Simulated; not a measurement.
## Electronic structure of Ti$_{4}$SiGe$_{8}$H (slab) in real space

Input

```
crystal:
  lattice:
    - [4.9923952383, 0.0, 0.0]
    - [-2.4961976191, 4.2629633776, 0.0]
    - [0.0, 0.0, 26.979397482]
  atoms:
    - { symbol: Ti, position: [0.0, 0.5, 0.3150552197] }
    - { symbol: Ge, position: [0.6683267702, 0.8366535405, 0.3150552197] }
    - { symbol: Ge, position: [0.3316732298, 0.1633464595, 0.3150552197] }
    - { symbol: Ti, position: [0.5, 0.0, 0.395973724] }
    - { symbol: Ge, position: [0.8316732298, 0.6633464595, 0.395973724] }
    - { symbol: Ge, position: [0.1683267702, 0.3366535405, 0.395973724] }
    - { symbol: Ti, position: [0.5, 0.5, 0.4766825574] }
    - { symbol: Ge, position: [0.1746392303, 0.8314632439, 0.4792680021] }
    - { symbol: Ge, position: [0.8253607697, 0.1685367561, 0.4792680021] }
    - { symbol: Ti, position: [0.0, 0.0, 0.5564638913] }
    - { symbol: Ge, position: [0.348950908, 0.6665452945, 0.5628630365] }
    - { symbol: Ge, position: [0.651049092, 0.3334547055, 0.5628630365] }
    - { symbol: Si, position: [0.0, 0.3333333333, 0.63625237] }
    - { symbol: H, position: [0.0664702615, 0.2843071242, 0.6892557775] }
basis:
  ecutwfc: 420
kpoints:
  mp_grid: { grid: [7, 7, 1] }
hamiltonian:
  xc: pbesol
scf:
  occupations: { method: gaussian, width: 0.1 }
output:
  forces: true
  eigenvalues: true
  write_density: true
  write_potential: true
  elf: true
  volumetric_format: npy
relax:
  adjacent_minimum: "off"
  f_tol: 0.03
  max_steps: 70
  constraints: [{ sites: [0, 1, 2, 3, 4, 5] }]
efield:
  axis: 3
  dipole_correction: true
  ramp_width: 0.04
```

Launched as:

```sh
dft run input.yaml --threads 4 --pin off --max-ram 10240MiB --backend cpu --events-out ev --progress --plain --runs-dir out
```

The fields are those of the run's last geometry, not of the input's.

Relaxed with some atoms or directions held in place (force components of up to 0.5 eV/Å remain); computed without spin polarisation.

All numbers below come from DFT PBEsol, scalar-relativistic, plane waves, PAW.

The density is the valence pseudo-density of a PAW calculation; it isn't the true density close to the nuclei.

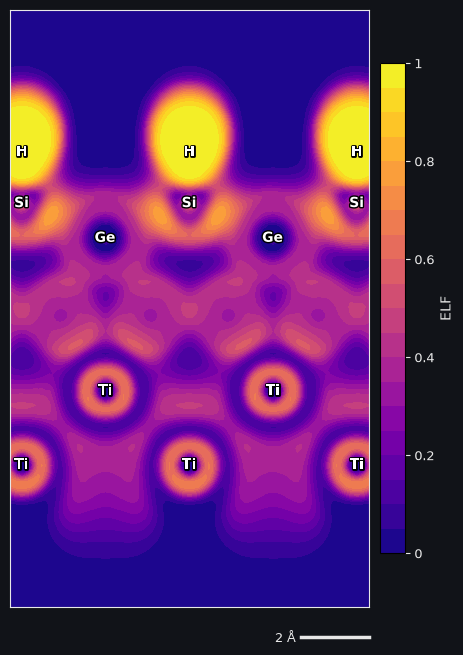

Figure 1. ELF on the (11̄0) plane of the calculation cell, a cut from vacuum to vacuum.

What does the map show?

The section cuts through Ti, Ge, Si and H sites. Atoms just off the plane (Ge, 0.7 Å away) can leave unmarked features too. Si–H (1.51 Å): the ELF climbs to about 1 towards the hydrogen, as it does in any bond to H; a covalent bond by its length. The features right at Ti lie inside the PAW spheres, where the map follows smoothed inner orbitals and isn't to be read closely.

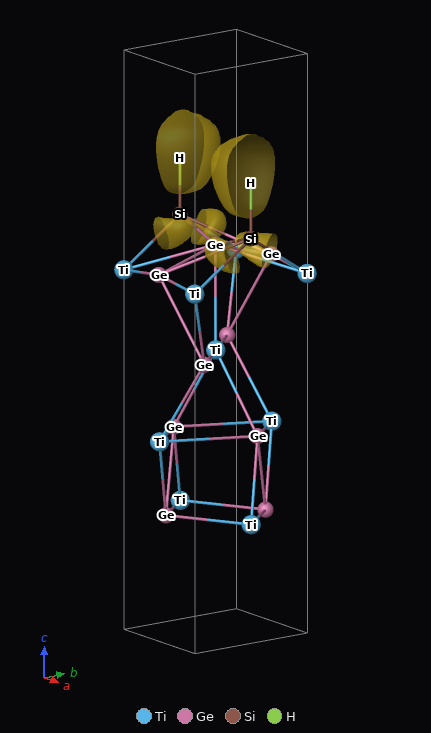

Figure 2. Isosurface of the ELF at 0.75 (yellow), seen slightly off an axis. Core shells and regions of very low density are left out. Sticks mark near contacts.

Where are the electrons localised?

The ELF exceeds this value in one region around a hydrogen nucleus and two lobes of the valence shell of Si pointing towards Ti (polar bonds), counted in one cell of 14 atoms. Counts are for one cell; the picture repeats the cell along the surface. Profiles from the grid: Ti–Ge (2.50 Å): the ELF is about 0.35 at the midpoint.

Metal or insulator at this level of theory?

It is gapless in this calculation (a metal or semimetal).

The PBEsol relaxation behind this (14 atoms in its input) took 18 min of wall time on 4 threads of Intel Xeon Platinum 8259CL (Skylake/Cascade Lake), with a peak memory of 2.4 GiB. The host was shared, and the program was a development build.
